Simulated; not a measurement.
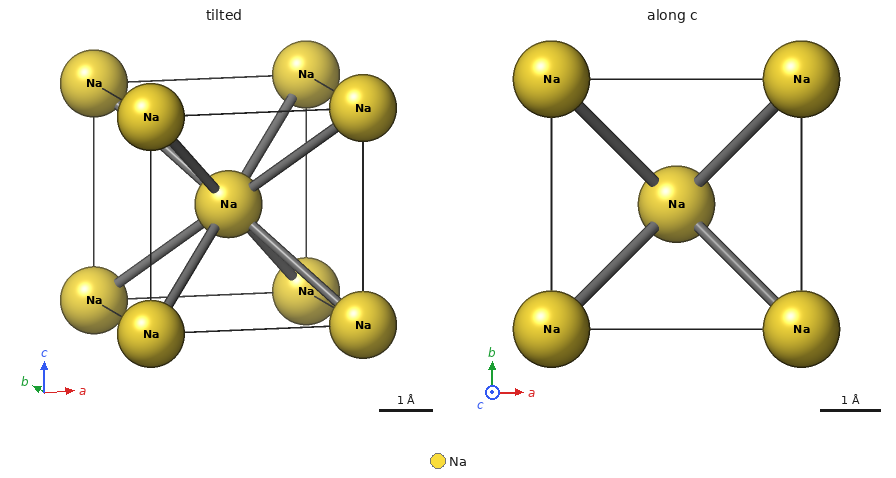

Drawn in the ball-and-stick manner and seen slightly off an axis and along the c axis. Thin lines show the conventional unit cell, with boundary atoms drawn in all their periodic places.

Bonds shown: Na–Na up to 4.05 Å (cut-off distances).

> Count the atoms in the cell.

2 (sodium), counting shared atoms by their share.

> To which lattice type does it belong?

Body-centred cubic.

> Space group?

Im-3m (No. 229), with Na on 2a.

> What is the name of this structure type?

Body-centred cubic (W type).

The starting point was a measured structure from the Crystallography Open Database. Cell shown after relaxation with the program, DFT PBE, scalar-relativistic, plane waves, PAW.

Time and hardware: a run of the PBE cell relaxation behind this took 2.6 s of wall time on 4 threads of Arm Neoverse V1, with a peak memory of 0.31 GiB. The host was shared, so the time is rough. The program was a development build.
